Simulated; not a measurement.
Read the following structure.

```
CELL_PARAMETERS angstrom
5.53398 0.00000 0.00000
0.00000 5.53398 0.00000
0.00000 0.00000 5.53398
ATOMIC_POSITIONS crystal
Ge 0.00000 0.00000 0.00000
F 0.17866 0.17866 0.17866
F 0.67866 0.32134 0.32134
F 0.32134 0.32134 0.67866
F 0.32134 0.67866 0.32134
Ge 0.50000 0.50000 0.50000
F 0.67866 0.67866 0.67866
F 0.17866 0.82134 0.82134
F 0.82134 0.82134 0.17866
F 0.82134 0.17866 0.82134
```

### Work out the structure from the coordinates.

The structure is one of GeF₄. The structure has I-43m (No. 217) symmetry and a body-centred cubic lattice. It has 10 atoms to the cell (2 Ge, 8 F). The polyhedra are GeF4 tetrahedra; they share no atoms with one another. Around each Ge lie four F in a tetrahedral arrangement at 1.71 Å. Around each F lies one Ge at 1.71 Å. The bonds build separate GeF4 groups.

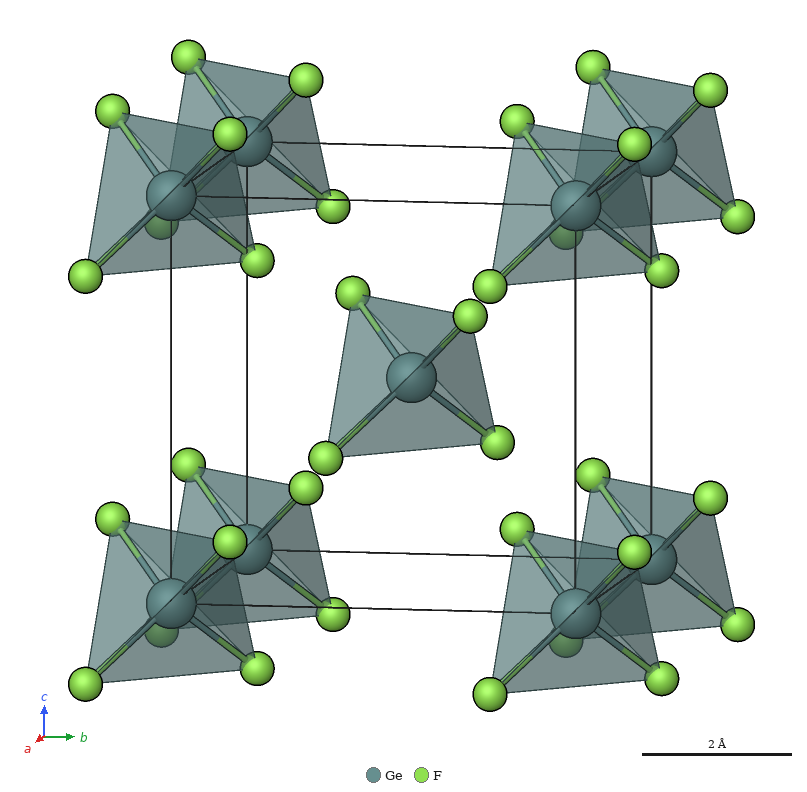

This polyhedral model is shown slightly off an axis. Atoms at the boundary of the conventional unit cell (the box) are drawn once for each face, edge or corner they touch. Some atoms of the next cells are drawn as well.

The initial geometry was a structure as deposited in the Crystallography Open Database. The geometry comes from a coarse first relaxation with DFT PBE+D3(BJ), scalar-relativistic, plane waves, PAW.

Time and hardware: the PBE+D3(BJ) cell relaxation behind this (5 atoms in its input) took 17 s of wall time on one thread (processor not recorded). The program was a development build.
